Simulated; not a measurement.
# LiCl: what the fields show

The calculation's input:

```
crystal:
  lattice:
    - [3.8937404213, 0.0, 0.0]
    - [-1.9468702107, 3.3720781205, 0.0]
    - [0.0, 0.0, 6.2258773919]
  atoms:
    - { symbol: Li, position: [0.6666666667, 0.3333333333, 0.8780761529] }
    - { symbol: Li, position: [0.3333333333, 0.6666666667, 0.3780761529] }
    - { symbol: Cl, position: [0.6666666667, 0.3333333333, 0.4969248471] }
    - { symbol: Cl, position: [0.3333333333, 0.6666666667, 0.9969248471] }
kpoints:
  mp_grid: { grid: [12, 12, 4] }
  band_path:
    path:
      - [[0.0, 0.0, 0.0], [0.5, -2.766182740042e-18, 1.265575072194e-18], [0.3333333333333, 0.3333333333333, 5.657848437141e-19], [0.0, 0.0, 0.0], [3.243116667543e-35, 2.577242249634e-35, 0.5], [0.5, -2.97125901988e-18, 0.5], [0.3333333333333, 0.3333333333333, 0.5], [3.243116667543e-35, 2.577242249634e-35, 0.5]]
      - [[0.5, -2.97125901988e-18, 0.5], [0.5, -2.766182740042e-18, 1.265575072194e-18]]
      - [[0.3333333333333, 0.3333333333333, 0.5], [0.3333333333333, 0.3333333333333, 5.657848437141e-19]]
    npoints: 10
hamiltonian:
  xc: pbe
scf:
  occupations: { method: fermi_dirac, width: 0.02 }
  n_extra_bands: 5
output:
  forces: true
  stress: true
  eigenvalues: true
  write_density: true
  write_potential: true
  elf: true
  volumetric_format: npy
```

Command:

```sh
dft run input.yaml --threads 2 --pin off --max-ram 2211MiB --backend cpu --events-out ev --progress --plain --runs-dir out
```

Below, planes, directions and counts refer to the conventional cell (a = 3.89 Å, b = 3.89 Å, c = 6.23 Å, α = 90.00°, β = 90.00°, γ = 120.00°).

Space group P6₃mc; a structure from a database of computed crystals, not necessarily the ambient phase; started from the database structure prototype, which need not be the ambient phase.

Theory: DFT, PBE, plane waves, PAW.

Core electrons are frozen (PAW), and the valence fields are smoothed inside the atomic spheres.

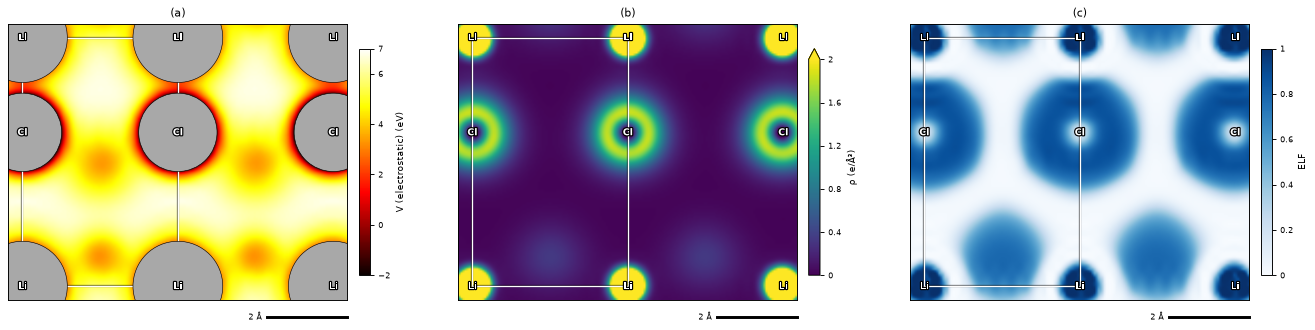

Figure 1. (a) electrostatic potential (local pseudopotential plus Hartree) felt by an electron; (b) valence pseudo-density; (c) ELF on the (010) plane of the conventional cell. Grey discs cover the atomic cores in the potential map.

What does the map show?

Answer.
- The plane passes through Li and Cl nuclei.
- Li–Cl (2.37 Å): the density is about 0.32 e/Å³ at the midpoint; the ELF peaks at about 0.90 in the valence shell of Cl, 0.7 Å from its nucleus, and falls to about 0 next to Li; an ionic contact with no shared pair.
- Between the atoms the lowest density in this plane is 0.02 e/Å³.
- The features right at Li lie inside the PAW spheres, where the map follows smoothed inner orbitals and isn't to be read closely.
- Outside the cores the potential energy rises away from the atoms and is highest about 1.7 Å from the nearest atoms; its zero is arbitrary.

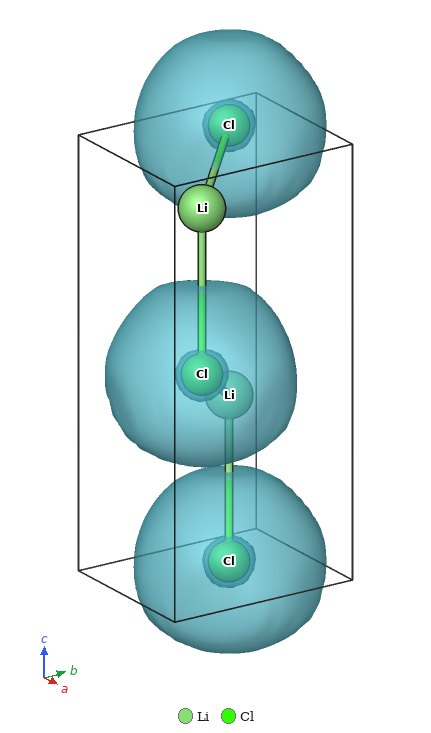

Figure 2. Isosurface of the ELF at 0.65 (cyan), seen slightly off an axis. Only the valence region is drawn (cores and ρ < 0.01 e/Å³ removed). Sticks mark near contacts.

Where are the electrons localised?

Answer. The ELF exceeds this value in two regions wrapped around Cl (the valence shell of each), counted in one cell of 4 atoms. Any copies at cell faces, edges or corners count once.

Does the calculation make it a metal, or give it a gap?

Answer. It is gapped, with a Kohn–Sham gap of 6.0 eV on the k-point mesh (the band edges may lie off the mesh, which would make the gap smaller).

Timing: the PBE band structure behind this (4 atoms in its input) took 7 s of wall time on 2 threads of Arm Neoverse V1, with a peak memory of 0.38 GiB. The host was shared, so the time is rough. The program was a development build.
